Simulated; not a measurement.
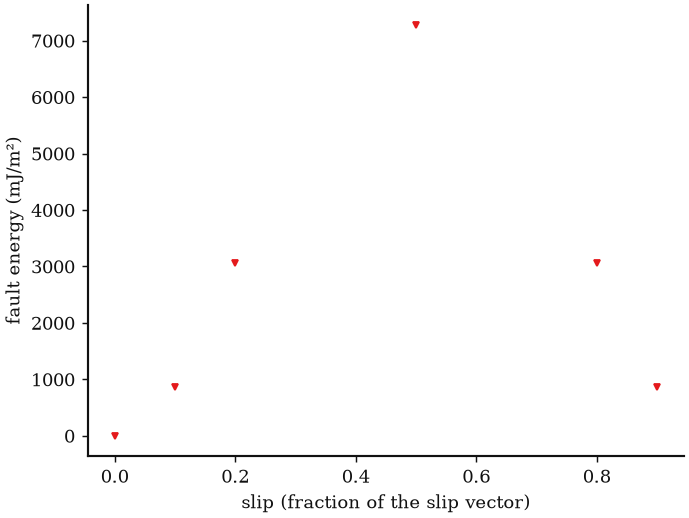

The figure shows the fault energy against slip for SiO₂, space group P6_422 (No. 181).

Starting cell:
```
CELL_PARAMETERS angstrom
-5.03870 0.00000 0.00000
-2.51935 -4.36364 0.00000
0.00000 0.00000 11.04971
ATOMIC_POSITIONS crystal
Si 0.50000 0.50000 0.79167
Si 0.50000 0.50000 0.29167
Si 0.00000 0.50000 0.95833
Si 0.00000 0.50000 0.45833
Si 0.50000 0.00000 0.62500
Si 0.50000 0.00000 0.12500
O 0.20780 0.20780 0.04167
O 0.20780 0.20780 0.54167
O 0.79220 0.41561 0.87500
O 0.79220 0.41561 0.37500
O 0.41561 0.79220 0.70833
O 0.41561 0.79220 0.20833
O 0.79220 0.79220 0.04167
O 0.79220 0.79220 0.54167
O 0.20780 0.58439 0.87500
O 0.20780 0.58439 0.37500
O 0.58439 0.20780 0.70833
O 0.58439 0.20780 0.20833
```

Calculation: rigid slide of a crystal across a plane by tilting cell vector c, one fault a cell, unrelaxed, by plane-wave density functional theory with PAW datasets, free energies less that of the undisturbed cell; scalar-relativistic. Level: LDA, no spin polarisation.

```tsv
setting	value
wave cutoff	420 eV
k mesh	5×5×2
occupations	Gaussian
smearing width	0.05 eV
k shift	(0, 0, 0) (mesh steps)
start	relaxed
height of the cut	0 (fraction of cell vector c)
slip vector	(1, 0) (multiples of cell vectors a and b)
```

The points at slip 0.6, 0.7, 0.8 and 0.9 follow from computed ones by symmetry.

The points at slip 0.3, 0.4, 0.6 and 0.7 are left out of the plot. What values does the calculation give there?

```tsv
slip (fraction of the slip vector)	fault energy (mJ/m²)
0.3	5487.2
0.4	6894.4
0.6	6894.4
0.7	5487.2
```

Note: gap closes along the scan on a mesh chosen for the insulator; odd k mesh can miss points on the zone edge.

Time and hardware: 6 of the runs behind this (LDA single point; inputs of 18 atoms) needed 3.2 to 9 s of wall time each (median 6.7 s), on 2 threads of AMD EPYC 9R45 (Zen 5). Launch command: `dft run input.yaml --threads 2 --pin off --max-ram 5120MiB --backend cpu --events-out ev --progress --plain --runs-dir out`. The hosts were shared, so the times are rough. The program was a development build.
